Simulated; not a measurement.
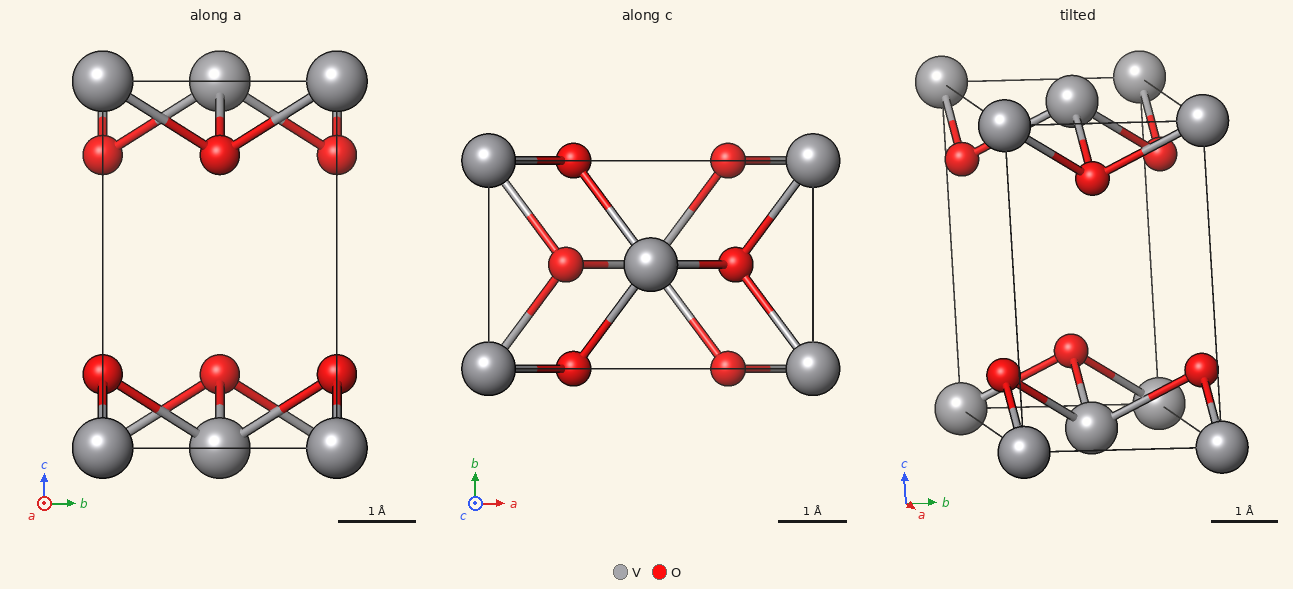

Structure drawing (ball-and-stick), viewed along the a axis, along the c axis and slightly off an axis. The conventional unit cell is outlined; an atom on or near a face, edge or corner is repeated at each equivalent position.

The lattice constants are a = 5.024 Å, b = 3.067 Å, c = 5.048 Å, α = 90.00°, β = 107.92°, γ = 90.00°.

Bonding distances used: O–V up to 2.38 Å (cut-off distances).

Formula?

VO₂. The cell holds 2 V, 4 O, counting shared atoms by their share.

State the lattice type.

Base-centred monoclinic.

Identify the space group.

C2/m (No. 12), with V on 2a and O on 4i.

Describe the environment of the O atoms.

Each O has three V in a trigonal pyramidal arrangement at about 1.9 to 2.0 Å.

In how many dimensions do the bonds extend?

The contacts within bonding distance build VO2 layers parallel to (001).

The structure comes from a structure listed in the Materials Project. Earlier steps of the study may have refined or changed the cell and positions. The program was used for an electronic-structure calculation on it.

At this level of theory the cell isn't at rest (stretched, at -9 GPa and force components up to 0.6 eV/Å), so its distances can differ from those at equilibrium, the more so the softer the solid.

Run time: the PBE single point behind this (3 atoms in its input) took 11 s of wall time on one thread (processor not recorded). Launch command: `dft run input.yaml --threads 1 --pin off --max-ram 1331MiB --backend cpu --events-out ev --progress --plain --runs-dir out`. The program was a development build.
